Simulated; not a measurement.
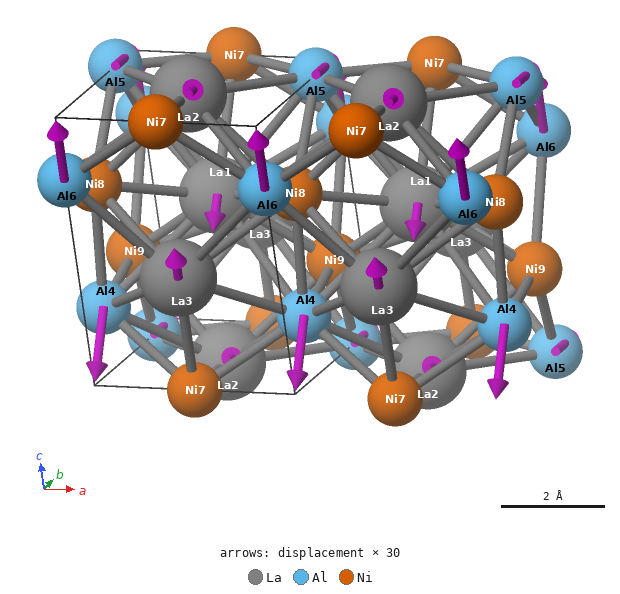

This is a relaxation of a crystal of LaAlNi (set up in P-62m). The starting structure is drawn; purple arrows show the displacements (the part carried along by the change of the cell is left out), 30 times their true length.

A ball-and-stick model of the cell of the calculation, repeated 2 × 1 × 1 with one cell outlined, seen slightly off an axis.

Level of theory: DFT PBEsol, scalar-relativistic, plane waves, PAW. Set-up: plane-wave cutoff 420 eV; k-point mesh 8 × 6 × 6; occupations gaussian; smearing width 0.05 eV; no spin polarisation; cell and atoms relaxed; force threshold 0.01 eV/Å; at most 50 steps.

Q: Atoms of which element are displaced furthest, and by how much?

A: Aluminium: up to 0.052 Å, against 0.026 Å for lanthanum.

Q: Describe the change and its energy.

A: Over 4 accepted moves (5 points after the start) the energy falls by 11.1 meV per atom. Largest force component: 0.38 eV/Å at the start, 0.0046 eV/Å at the end. The pressure goes from 3.22 to 0.02 GPa. The SCF was repeated once at an unchanged geometry on a basis and grid sized afresh for the cell, which shifted the energy by 0.1 meV per atom at most. The largest moves relative to the cell, 0.052 Å, are those of Al4, Al5 and Al6. Al6 goes along +c. Largest moves by element: Al 0.052 Å, La 0.026 Å. Ni stays in place. The drawn cell changes as follows: a 4.022 → 4.106 Å (+2.1 %), b = c 6.948 → 6.996 Å (+0.7 %); the volume changes by +3.5 %. Among the contacts that change: Al4–Al5 2.810 → 2.740 Å, La1–Al4 3.146 → 3.206 Å, La1–Al5 3.226 → 3.280 Å, Al4–Ni8 2.729 → 2.784 Å. The space group stays P-62m (No. 189).

Limits of the set-up: an element that often carries a moment was run without spin polarisation.

The PBEsol cell relaxation behind this (9 atoms in its input) took 45 s (wall time) on 8 threads of Arm Neoverse V1, with a peak memory of 0.98 GiB. Command: `dft run input.yaml --threads 8 --pin off --max-ram 14336MiB --backend cpu --events-out ev --progress --plain --runs-dir out`. The host was shared, so the time is rough. The program was a development build.
